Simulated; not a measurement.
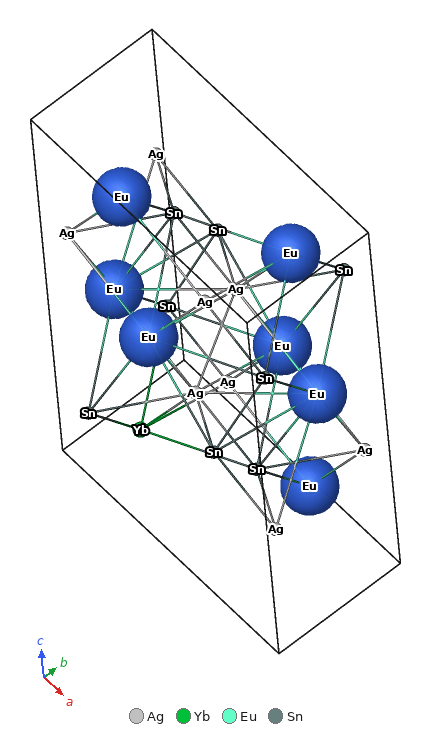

The picture shows: YbEu7Ag8Sn8 (cell with a defect). Isosurfaces of the spin density (up minus down) at +0.6 (blue) and −0.6 e/Å³ (red), seen slightly off an axis. Sticks mark near contacts.

No Hubbard U on the f states and no spin–orbit coupling; the program warned that this state isn't the lowest known; spin-polarised.

All numbers below come from an electronic-structure code, DFT PBE, scalar-relativistic, plane waves, PAW.

```cif
data_structure
_symmetry_space_group_name_H-M 'P 1'
_symmetry_Int_Tables_number 1
_cell_length_a 9.1502
_cell_length_b 9.1502
_cell_length_c 9.7393
_cell_angle_alpha 104.345
_cell_angle_beta 106.133
_cell_angle_gamma 116.137
_cell_volume 635.13
loop_
_atom_site_label
_atom_site_type_symbol
_atom_site_fract_x
_atom_site_fract_y
_atom_site_fract_z
_atom_site_occupancy
Ag1 Ag 0.55782 0.60779 0.66370 1
Ag2 Ag 0.05714 0.10741 0.66250 1
Ag3 Ag 0.80959 0.35567 0.16212 1
Ag4 Ag 0.30811 0.85451 0.16209 1
Ag5 Ag 0.44051 0.39801 0.33685 1
Ag6 Ag 0.94383 0.89564 0.33758 1
Ag7 Ag 0.69801 0.14734 0.83899 1
Ag8 Ag 0.19353 0.64294 0.83908 1
Yb1 Yb 0.14126 0.40057 0.03986 1
Eu1 Eu 0.64282 0.90087 0.04157 1
Eu2 Eu 0.39325 0.15107 0.54194 1
Eu3 Eu 0.89289 0.65056 0.54199 1
Eu4 Eu 0.85911 0.60222 0.95957 1
Eu5 Eu 0.35755 0.10283 0.95831 1
Eu6 Eu 0.10892 0.35299 0.45734 1
Eu7 Eu 0.60630 0.85036 0.45736 1
Sn1 Sn 0.14148 0.69431 0.33381 1
Sn2 Sn 0.63837 0.19678 0.33339 1
Sn3 Sn 0.38846 0.44583 0.83558 1
Sn4 Sn 0.89163 0.94907 0.83539 1
Sn5 Sn 0.86137 0.30588 0.66528 1
Sn6 Sn 0.36154 0.80799 0.66768 1
Sn7 Sn 0.11188 0.05774 0.16570 1
Sn8 Sn 0.60989 0.55582 0.16598 1
```

Q: Where is the spin, and how is it ordered?

A: The largest spin moments sit on Eu: +6.8 μB (×7) in one cell of 24 atoms: parallel moments (a ferromagnetic arrangement) in this solution. The cell of the calculation (24 atoms) carries 48.6 μB of net spin moment. Only one sign reaches the isovalue.

Timing: the PBE relaxation behind this (24 atoms in its input) needed 16 min on 8 threads of Arm Neoverse V2, with a peak memory of 8.3 GiB. The command was `dft run input.yaml --threads 8 --pin off --max-ram 14336MiB --backend cpu --events-out ev --progress --plain --runs-dir out`. The host was shared, so the time is rough. The program was a development build.
